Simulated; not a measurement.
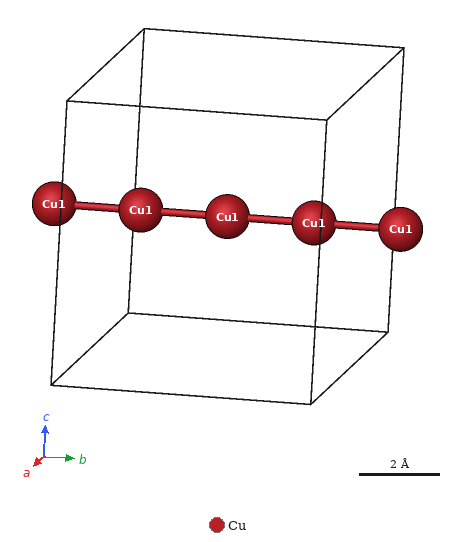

The input geometry of run 1 (ball-and-stick view of the 3 repeat of the cell, with the vacuum cut short, seen slightly off an axis; bonded neighbours outside the cell are drawn too; atoms are numbered from 1 in the order of the input). An atom can appear more than once, as a periodic image. Near neighbours in the periodic cell (some may lie outside the picture): Cu has 2 Cu at 2.25 Å.

**Cu: one change and its effect**

System: Cu (P2/m, 1 atom in the cell).
Method of run 1: DFT PBEsol+D3(BJ), scalar-relativistic, plane waves, PAW, no spin polarisation.

The structure derives from a Materials Project entry. Text and figures count atoms from 1; the logs count them from 0 in places.

**The input, run 1**
```yaml
crystal:
  lattice:
    - [11.5683224068, 0.0, 1.4014e-06]
    - [0.0, 2.2546350667, 0.0]
    - [-4.5948541118, 0.0, 21.7431577353]
  atoms:
    - { symbol: Cu, position: [0.5, 0.5, 0.5] }
basis:
  ecutwfc: 420
kpoints:
  mp_grid: { grid: [6, 30, 4] }
hamiltonian:
  xc: pbesol
  dispersion: d3bj
scf:
  occupations: { method: gaussian, width: 0.15 }
output:
  forces: true
  stress: true
  eigenvalues: true
  write_density: true
  write_potential: true
  elf: true
  volumetric_format: npy
```

Launched with:
```bash
dft run input.yaml --threads 1 --pin off --max-ram 2560MiB --backend cpu --events-out ev --progress --plain --runs-dir out
```

Hardware: 1 thread of Intel Xeon (Granite Rapids), 32 GiB of memory available, shared host.

**Output, shortened to warnings, some set-up lines, iterations and results (run 1)**
```
WARN: The output density's exchange-correlation potential varies sharply where the density is thin. Do not read a vacuum level from v_tot or v_xc, or from such a field of the output density. On a cell that repeats whose density bears no net charge and no dipole along the vacuum's axis use v_es (v_loc + v_h of the components); under efield.dipole_correction with no amplitude use v_es + v_field, …
Basis set: ecut = 420 eV, 11117 PW (Γ), exchange–correlation on 160×32×300 points (8 copies of the dense FFT grid, shifted against one another)
Symmetry: 4 space group operations
k-points: 224 of 720
Initial density: superposition of atomic densities (neutral atoms: chi_scale 0, normalization atom), corrected by the library's trained network
[...]
SCF iter   1: F=—  HF=-6586.406167 eV  |F-HF|=—  |Δ(HF+E_count)|=         —  Δρ=2.23e-3  dr2=1.34e-2  ethr=1.77e-3  ⟨swp⟩=7.3  Hψ=21241  notcnv=0
SCF iter   2: F=—  HF=-6586.413441 eV  |F-HF|=—  |Δ(HF+E_count)|=   7.27e-3  Δρ=4.47e-3  dr2=6.25e-2  ethr=7.04e-5  ⟨swp⟩=2.0  Hψ=7988  notcnv=0  defer=84
SCF iter   3: F=—  HF=-6586.405869 eV  |F-HF|=—  |Δ(HF+E_count)|=   7.57e-3  Δρ=9.41e-4  dr2=3.00e-3  ethr=7.04e-5  ⟨swp⟩=2.6  Hψ=5998  notcnv=0  defer=84
SCF iter   4: F=—  HF=-6586.405692 eV  |F-HF|=—  |Δ(HF+E_count)|=   1.77e-4  Δρ=4.32e-4  dr2=6.43e-4  ethr=1.58e-5  ⟨swp⟩=1.6  Hψ=3371  notcnv=0  defer=84
SCF iter   5: F=—  HF=-6586.405596 eV  |F-HF|=—  |Δ(HF+E_count)|=   9.56e-5  Δρ=3.35e-5  dr2=4.76e-6  ethr=3.39e-6  ⟨swp⟩=2.0  Hψ=4398  notcnv=0  defer=84
SCF iter   6: F=—  HF=-6586.405599 eV  |F-HF|=—  |Δ(HF+E_count)|=   2.93e-6  Δρ=3.09e-6  dr2=2.40e-8  ethr=5.26e-10  ⟨swp⟩=17.6  Hψ=27802  notcnv=0
SCF iter   7: F=-6586.405600 eV  HF=-6586.405600 eV  |F-HF|=2.37e-8  |Δ(HF+E_count)|=   6.03e-7  Δρ=9.62e-7  dr2=1.74e-9  ethr=1.26e-10  ⟨swp⟩=12.0  Hψ=20270  notcnv=0
SCF 1 converged in 7 iterations: F = -6586.405600 eV  dr2 = 1.74e-9
WARN: The output density's exchange-correlation potential varies sharply where the density is thin. Do not read a vacuum level from v_tot or v_xc, or from such a field of the output density. On a cell that repeats whose density bears no net charge and no dipole along the vacuum's axis use v_es …
SCF converged after 7 iterations
Free energy (F): -6586.405600 eV
Harris-Foulkes:  -6586.405600 eV  (|F-HF|=2.37e-8)
Internal energy: -6586.385635 eV  (E = F + TS)
E sigma→0 (E₀):  -6586.395617 eV
Entropy (-TS):   -0.019965 eV (-19.965 meV/atom)
Fermi energy:    -4.856569 eV
--- Per-component energies (eV) ---
  E_band       = -732.231069
  E_kinetic    = 300.417138
[...]
```

The input of run 2 differs as follows (lines with − go, lines with + come):
```diff
-  mp_grid: { grid: [6, 30, 4] }
+  mp_grid: { grid: [6, 26, 4] }
```

How does run 2 compare with run 1?

The free energy of run 2 is 0.7 meV per atom higher, which measures how much it depends on this numerical setting. The number of SCF iterations is the same. The irreducible k-points go from 224 to 196.

**Output, shortened to warnings, some set-up lines, iterations and results (run 2)**
```
WARN: The output density's exchange-correlation potential varies sharply where the density is thin. Do not read a vacuum level from v_tot or v_xc, or from such a field of the output density. On a cell that repeats whose density bears no net charge and no dipole along the vacuum's axis use v_es (v_loc + v_h of the components); under efield.dipole_correction with no amplitude use v_es + v_field, …
Basis set: ecut = 420 eV, 11117 PW (Γ), exchange–correlation on 160×32×300 points (8 copies of the dense FFT grid, shifted against one another)
Symmetry: 4 space group operations
k-points: 196 of 624
Initial density: superposition of atomic densities (neutral atoms: chi_scale 0, normalization atom), corrected by the library's trained network
[...]
SCF iter   1: F=—  HF=-6586.405483 eV  |F-HF|=—  |Δ(HF+E_count)|=         —  Δρ=2.31e-3  dr2=1.45e-2  ethr=1.77e-3  ⟨swp⟩=7.1  Hψ=18228  notcnv=0
SCF iter   2: F=—  HF=-6586.412135 eV  |F-HF|=—  |Δ(HF+E_count)|=   6.65e-3  Δρ=4.52e-3  dr2=6.35e-2  ethr=7.63e-5  ⟨swp⟩=2.1  Hψ=6999  notcnv=0  defer=70
SCF iter   3: F=—  HF=-6586.405164 eV  |F-HF|=—  |Δ(HF+E_count)|=   6.97e-3  Δρ=9.72e-4  dr2=3.21e-3  ethr=7.63e-5  ⟨swp⟩=3.5  Hψ=5492  notcnv=0  defer=70
SCF iter   4: F=—  HF=-6586.404975 eV  |F-HF|=—  |Δ(HF+E_count)|=   1.90e-4  Δρ=4.25e-4  dr2=6.22e-4  ethr=1.69e-5  ⟨swp⟩=1.6  Hψ=3014  notcnv=0  defer=70
SCF iter   5: F=—  HF=-6586.404884 eV  |F-HF|=—  |Δ(HF+E_count)|=   9.03e-5  Δρ=2.18e-5  dr2=2.19e-6  ethr=3.27e-6  ⟨swp⟩=2.0  Hψ=3840  notcnv=0  defer=70
SCF iter   6: F=—  HF=-6586.404892 eV  |F-HF|=—  |Δ(HF+E_count)|=   7.29e-6  Δρ=4.44e-6  dr2=5.01e-8  ethr=5.26e-10  ⟨swp⟩=17.5  Hψ=24649  notcnv=0
SCF iter   7: F=-6586.404892 eV  HF=-6586.404892 eV  |F-HF|=3.44e-8  |Δ(HF+E_count)|=   2.92e-7  Δρ=1.03e-6  dr2=1.64e-9  ethr=2.64e-10  ⟨swp⟩=11.4  Hψ=17971  notcnv=0
SCF 1 converged in 7 iterations: F = -6586.404892 eV  dr2 = 1.64e-9
WARN: The output density's exchange-correlation potential varies sharply where the density is thin. Do not read a vacuum level from v_tot or v_xc, or from such a field of the output density. On a cell that repeats whose density bears no net charge and no dipole along the vacuum's axis use v_es …
SCF converged after 7 iterations
Free energy (F): -6586.404892 eV
Harris-Foulkes:  -6586.404892 eV  (|F-HF|=3.44e-8)
Internal energy: -6586.384130 eV  (E = F + TS)
E sigma→0 (E₀):  -6586.394511 eV
Entropy (-TS):   -0.020762 eV (-20.762 meV/atom)
Fermi energy:    -4.850192 eV
--- Per-component energies (eV) ---
  E_band       = -732.139755
  E_kinetic    = 300.428598
[...]
```

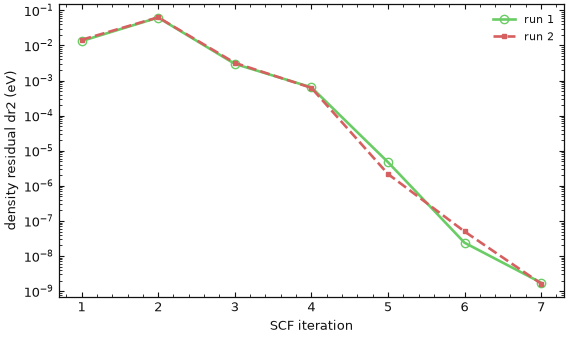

Convergence of the two runs: density residual dr2 against the SCF iteration. Run 1 takes 7 iterations in all, and run 2 takes 7.

**The two runs side by side**

| quantity | run 1 | run 2 |
| --- | --- | --- |
| outcome | converged | converged |
| free energy per atom (eV) | −6586.4056 | −6586.4049 |
| energy per atom, smearing taken to zero (eV) | −6586.3956 | −6586.3945 |
| gap on the mesh (eV) | 0.00 | 0.00 |
| pressure (GPa) | 0.00 | 0.00 |
| largest force (eV/Å) | 0.000 | 0.000 |
| SCF iterations | 7 | 7 |
| irreducible k-points | 224 | 196 |
| plane waves at Γ | 11117 | 11117 |
| wall time (shared host) | 64 s | 60 s |

For both runs: Warnings: the exchange-correlation potential is rough where the density is thin.
